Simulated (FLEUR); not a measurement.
# Energy of Ti along an even scaling of the cell

System: Ti (2 atoms in the cell).
Method: Kohn-Sham DFT of a periodic cell, LDA, all-electron, no spin polarisation (FLEUR MaX-R8.1 (later development tree)).

The 5 runs differ only in the geometry, by an even scaling of the cell at fixed fractional positions. The structure derives from an entry of the Crystallography Open Database.

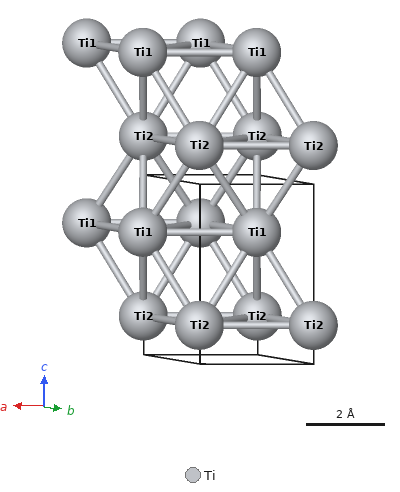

Figure 1. The structure of run 3 (ball-and-stick view of the cell of the calculation, repeated 2 × 2 × 2, seen at an oblique angle; atoms are numbered from 1 in the order of the input). An atom can appear more than once, as a periodic image.

**Input of run 3**
```
<?xml version="1.0" encoding="UTF-8" standalone="no"?>
<fleurInput fleurInputVersion="0.39">
   <comment>
      Ti                                                                                                  
   </comment>
   <calculationSetup>
      <cutoffs Kmax="4.1" Gmax="12.7" GmaxXC="12.7" numbands="0"/>
      <scfLoop itmax="60" minDistance="0.00001" maxIterBroyd="15" imix="Anderson" alpha="0.05" precondParam="0.0" spinf="2.0" sdNocoIR="T"/>
      <coreElectrons ctail="T" frcor="F" kcrel="0" coretail_lmax="0"/>
      <xcFunctional name="vwn" relativisticCorrections="F"/>
      <magnetism jspins="1"/>
      <soc l_soc="F" theta="0.0" phi="0.0" spav="F"/>
      <expertModes spex="0" secvar="F"/>
      <geometryOptimization l_f="F" forcealpha="1.0" forcemix="BFGS" epsdisp="0.00001" epsforce="0.00001"/>
      <ldaU l_linMix="F" mixParam="0.05" spinf="1.0"/>
   </calculationSetup>
   <cell>
      <bzIntegration valenceElectrons="24.0" mode="hist" fermiSmearingEnergy="0.00183747">
         <kPointListSelection listName="default-1"/>
         <!-- k-points included here -->
         <xi:include xmlns:xi="http://www.w3.org/2001/XInclude" href="kpts.xml"> </xi:include>
      </bzIntegration>
      <!-- symmetry operations included here -->
      <xi:include xmlns:xi="http://www.w3.org/2001/XInclude" href="sym.xml"> </xi:include>
      <bulkLattice scale="1.0000000000">
         <bravaisMatrix>
            <row-1>    5.5746920675700000     0.0000000000000000     0.0000000000000000</row-1>
            <row-2>   -2.7873460337850000     4.8278249488590683     0.0000000000000000</row-2>
            <row-3>    0.0000000000000000     0.0000000000000000     8.8439182631279998</row-3>
         </bravaisMatrix>
      </bulkLattice>
   </cell>
   <atomSpecies>
      <species name="Titanium (Ti)" element="Ti" atomicNumber="22">
         <mtSphere radius="2.46" gridPoints="837" logIncrement="0.014"/>
         <atomicCutoffs lmax="10" lnonsphr="10"/>
         <electronConfig flipSpins="F">
            <coreConfig>(1s1/2) (2s1/2) (2p1/2) (2p3/2)</coreConfig>
            <valenceConfig>(3s1/2) (3p1/2) (3p3/2) (4s1/2) (3d3/2) (3d5/2)</valenceConfig>
            <stateOccupation state="(3d3/2)" spinUp="0.400000" spinDown="0.400000"/>
            <stateOccupation state="(3d5/2)" spinUp="0.600000" spinDown="0.600000"/>
         </electronConfig>
         <energyParameters s="4" p="4" d="3" f="4"/>
         <lo type="SCLO" l="0" n="3" eDeriv="0"/>
         <lo type="SCLO" l="1" n="3" eDeriv="0"/>
         <lo type="SCLO" l="1" n="3" eDeriv="1"/>
         <lo type="SCLO" l="2" n="3" eDeriv="2"/>
         <lo type="SCLO" l="3" n="4" eDeriv="2"/>
      </species>
   </atomSpecies>
   <atomGroups>
      <atomGroup species="Titanium (Ti)">
         <relPos label="                   1">-1.000/3.000 1.000/3.000 -1.000/4.000</relPos>
         <relPos label="                   2">1.000/3.000 -1.000/3.000 1.000/4.000</relPos>
         <force calculate="T" relaxXYZ="TTT"/>
      </atomGroup>
   </atomGroups>
   <output dos="F" band="F" slice="F">
      <checks vchk="F" cdinf="F"/>
      <bandDOS minEnergy="-.5*Htr" maxEnergy="0.5*Htr" sigma="0.015" storeEVData="T"/>
      <vacuumDOS vacdos="F" integ="F" star="F" nstars="0" locx1="0.0" locy1="0.0" locx2="0.0" locy2="0.0" nstm="0" tworkf="0.0"/>
      <unfoldingBand unfoldBand="F" supercellX="1" supercellY="1" supercellZ="1"/>
      <plotting iplot="0" polar="F">
         <plot TwoD="T" vec1="  1.0  0.0  0.0" vec2="  0.0  1.0  0.0" vec3="  0.0  0.0  1.0" zero="  0.0  0.0  0.0" file="plot"/>
      </plotting>
      <chargeDensitySlicing numkpt="0" minEigenval="0.0" maxEigenval="0.0" nnne="0" pallst="F"/>
      <specialOutput eonly="F"/>
      <moessbauerParams electricFieldGradient="T" isomerShift="T" coreHyperfine="T" valenceHyperfine="T"/>
      <magneticCircularDichroism mcd="F" energyLo="-10.0" energyUp="0.0"/>
   </output>
  <!-- We include the file relax.xml here to enable relaxations (see documentation) -->
  <xi:include xmlns:xi="http://www.w3.org/2001/XInclude" href="relax.xml"> <xi:fallback/> </xi:include>
</fleurInput>
```

Command:
```bash
inpgen -f crystal.txt -profile fastHighL; fleur_MPI
```

Lattice vectors (Å) and fractional positions of run 3:
```
   2.950000    0.000000    0.000000
  -1.475000    2.554775    0.000000
   0.000000    0.000000    4.680000
Ti  0.666667  0.333333  0.750000
Ti  0.333333  0.666667  0.250000
```

Run 2 has the same physical settings and fractional positions; its lattice vectors (Å) are:
```
   2.910130    0.000000    0.000000
  -1.455065    2.520247    0.000000
   0.000000    0.000000    4.616749
```

**Results, with one run withheld**

| run | volume per atom (Å³) | free energy per atom, from the lowest run given (meV) |
| --- | --- | --- |
| 1 | 16.577 | 0.00 |
| 2 | 16.930 | ? |
| 3 | 17.636 | 45.61 |
| 4 | 18.341 | 96.51 |
| 5 | 18.694 | 126.97 |

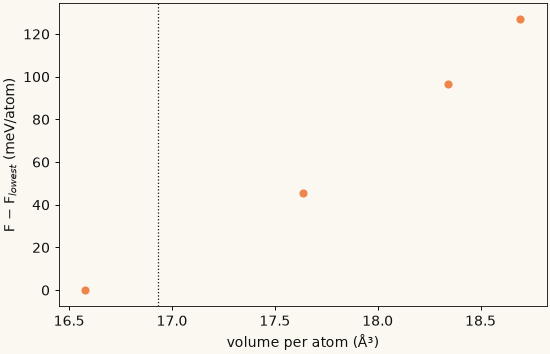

Figure 2. Free energy per atom of the runs given; the dotted line marks run 2.

Fit the runs given and predict run 2.

A quadratic polynomial in V^(−2/3) (the Birch–Murnaghan form), fitted to the 4 runs given, misses them by at most 0.01 meV per atom. With x = V^(−2/3) − 0.14679 Å⁻², it reads F = 54.894 − 12049 x + 6.028e+05 x² (meV per atom). At run 2 it gives 10.46 meV per atom, and the run itself gives 10.55. The fit has no minimum inside this range.

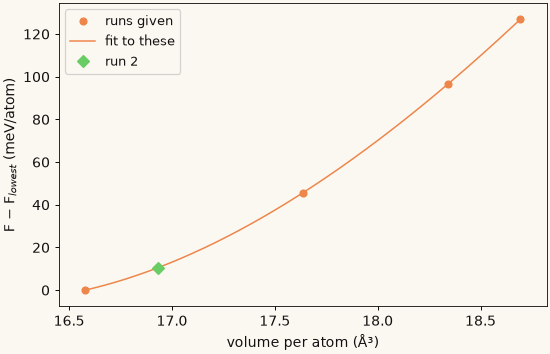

Figure 3. The fit and the withheld run.

**Output (run 2)**
```
Welcome to FLEUR        (www.flapw.de)
      MaX-Release 8.1          (www.max-centre.eu)

 ========== k-point set info ==========
 Selected k-point list: default-1
 k-point list type: mesh
 10 x 10 x 6
 Number of k points: 56

 ------------Calculation Setup---------------------------
 Number of MPI-tasks      :            1
 Number of PE/node        :            1
 Number of OMP-threads    :            1
 Most efficient MPI parallelization for:
           1           2           4           7           8          14          28          56
 Additional eigenvalue parallelization possible
 Number of basis functions:          352
 Approximate size of matrices (H+S) per k-point:         0.002 GB
 --------------------------------------------------------

 Iteration:     1   Distance:       7.81444418 me/bohr^3

 Iteration:     2   Distance:       6.98131259 me/bohr^3

 Iteration:     3   Distance:       2.58249008 me/bohr^3

 Iteration:     4   Distance:       2.08894339 me/bohr^3

 Iteration:     5   Distance:       0.66233999 me/bohr^3

 Iteration:     6   Distance:       0.47862664 me/bohr^3

 Iteration:     7   Distance:       0.05766780 me/bohr^3

 Iteration:     8   Distance:       0.00722921 me/bohr^3

 Iteration:     9   Distance:       0.00696431 me/bohr^3

 Iteration:    10   Distance:       0.00056552 me/bohr^3

 Iteration:    11   Distance:       0.00058761 me/bohr^3

 Iteration:    12   Distance:       0.00004329 me/bohr^3

 Iteration:    13   Distance:       0.00001221 me/bohr^3

 Iteration:    14   Distance:       0.00000344 me/bohr^3

 ********************************************************************
 Run finished successfully
 Stop message:
   all done
 ********************************************************************
```

Run times: 5 timed runs behind this (LDA equation of state; inputs of 2 atoms) needed 55 to 72 s of wall time each (median 65 s), on one thread of Intel Xeon at 2.5 GHz (Skylake/Cascade Lake). The hosts were shared, so the times are rough.
